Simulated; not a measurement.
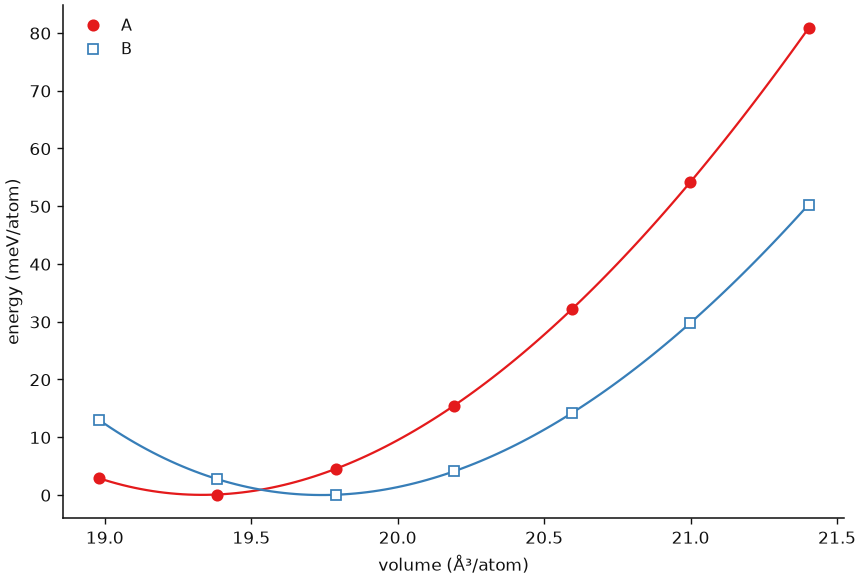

The figure compares two calculations of the energy against volume, each curve from its own zero. The first is for TaS₂, space group P6_3/mmc (No. 194).

The cell holds 6 atoms.

Calculation: plane-wave DFT, spinors without magnetism; energies at scaled volumes of the given cell, shape and fractions fixed, counted from the fit's minimum, third-order Birch-Murnaghan fit. Level: PBEsol, spin-orbit coupling, no spin polarisation.

```csv
setting,value
k mesh,9×9×3
occupations,Fermi–Dirac
smearing width,0.05 eV
potentials,built-in PAW
wave cutoff,420 eV
density cutoff,1680 eV
```

In the second, the level changes from PBEsol to LDA.

Question: Which of A and B is the second calculation, and what did the change do?

Answer: A. The equilibrium volume falls from 19.74 to 19.33 Å³/atom (−2.1 %) and the bulk modulus rises from 133 to 140 GPa (+5.3 %).

For both, limits of the calculation: the atomic fractions, and in a volume scan the shape, are frozen while scaling, which makes layered, chain and framework solids too stiff.

V0 and the bulk modulus come from third-order Birch–Murnaghan fits.

Cost: 16 timed runs behind this (inputs of 6 atoms) took 17 s to 2.5 min of wall time each (median 22 s), on 2 threads of Arm Neoverse V1. For example: PBEsol single point with spin-orbit coupling (7 runs), 18 to 28 s each; PBEsol equation of state with spin-orbit coupling, 2.5 min. Each time covers all that its run computed. The hosts were shared, and the program was a development build.
